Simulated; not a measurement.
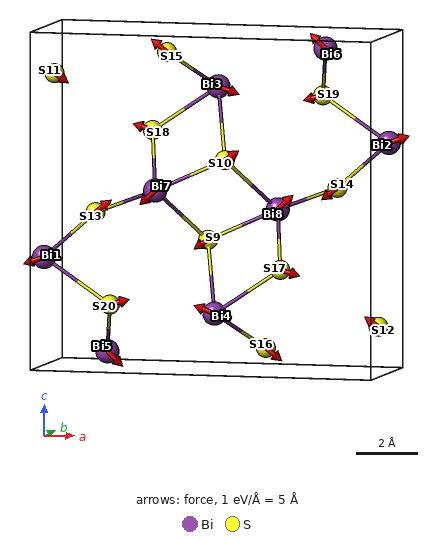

Starting geometry of solid Bi2S3 (built on the database structure type) with the computed forces as red arrows. Style: ball-and-stick. Shown: the cell of the calculation, slightly off an axis.

All numbers below come from DFT, PBE-D3(BJ), plane waves, PAW. (plane-wave cutoff 420 eV; k-point mesh 2 × 6 × 2; occupations fermi dirac; smearing width 0.02 eV; no spin polarisation; cell and atoms relaxed; force threshold 0.005 eV/Å)

**Is this structure relaxed? If not, where do the atoms go?**

It isn't relaxed: the largest force vector, on Bi atoms, is 0.15 eV/Å. The final displacements follow the starting forces only in part (cosine between the two patterns 0.79). After 6 accepted moves (8 points after the start) the energy has fallen by 11.3 meV per atom. Largest force component: 0.14 eV/Å at the start, 0.0034 eV/Å at the end. Pressure: −1.04 GPa at the start and 0.00 GPa at the end. The line search rejected the trial step at point 1 of the run, counted from 0. The SCF was repeated once at an unchanged geometry on a basis and grid sized afresh for the cell, which shifted the energy by 0.2 meV per atom at most. The largest moves relative to the cell, 0.13 Å, are those of Bi1, Bi2, Bi3 and Bi4. Bi4 goes roughly along −a. Largest moves by element: Bi 0.13 Å, S 0.10 Å. The volume changes by −6.0 %, with a 11.594 → 11.147 Å (−3.9 %), b 3.998 → 3.978 Å (−0.5 %), c 11.161 → 10.961 Å (−1.8 %). Among the contacts that change: Bi1–S17 3.564 → 3.212 Å, Bi5–S15 3.407 → 3.229 Å, Bi1–S14 3.033 → 2.923 Å, Bi1–S12 3.072 → 2.988 Å. Bond angles that change, for instance: S14–Bi1–S20 156.1° → 150.2°, S13–Bi1–S20 84.2° → 80.3°, S12–Bi1–S14 118.4° → 121.5°. The space group stays Pnma (No. 62). Cost: 11 s on 1 × NVIDIA H100 80GB HBM3 with 4 threads of AMD EPYC 7R13 Processor (Zen 3), on a shared host, peak memory 1.5 GiB.
